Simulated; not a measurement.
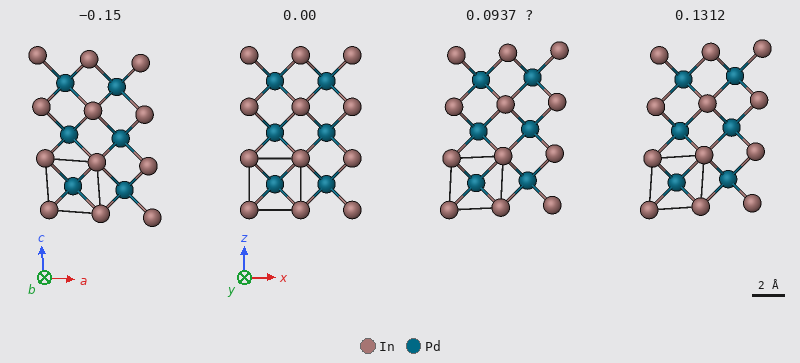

Energy scan for crystalline InPd (Pm-3m), in which the cell is strained in shear in the xz plane, with the atoms kept at their fractional coordinates. x, y and z are the Cartesian axes of the input. A ball-and-stick model of the cell of the calculation, repeated 2 × 2 × 3 with one cell outlined, seen along the b axis.

Computed with DFT LDA, scalar-relativistic, plane waves, PAW. Settings: plane-wave cutoff 420 eV; k-point mesh 14 × 14 × 14; occupations gaussian; smearing width 0.15 eV; no spin polarisation. Energies (free energies at the smearing named) are counted from the cell as listed in its source, which wasn't relaxed.

| engineering shear strain | energy change (meV/atom) |
| --- | --- |
| −0.1500 | 47.8 |
| −0.0750 | 11.8 |
| 0.0000 | 0.0 |
| 0.0187 | 0.7 |
| 0.0375 | 3.0 |
| 0.0562 | 6.7 |
| 0.0937 | ? |
| 0.1125 | 26.4 |
| 0.1312 | 36.1 |

Estimate the missing energy from the other rows, and compare with the calculation.

Answer. A straight line between the two neighbours gives 19.8 meV/atom. A cubic through the four nearest rows (0.0375, 0.0562, 0.1125, 0.1312) gives, with Lagrange weights, (−0.2012)(3.0) + (0.5018)(6.7) + (1.0009)(26.4) + (−0.3015)(36.1) = 18.3 meV/atom. The calculation gives 18.3 meV/atom, so the cubic is right to the digits shown and the straight line 1.5 meV/atom too high, as the curve bends upwards here.

The whole profile:

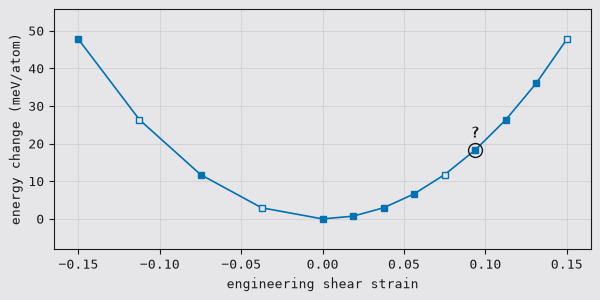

Time and hardware: 9 of the runs behind this (LDA single point; inputs of 2 atoms) needed 2.2 to 7.8 s of wall time each (median 7.3 s), on one thread (processor not recorded). The program was a development build.
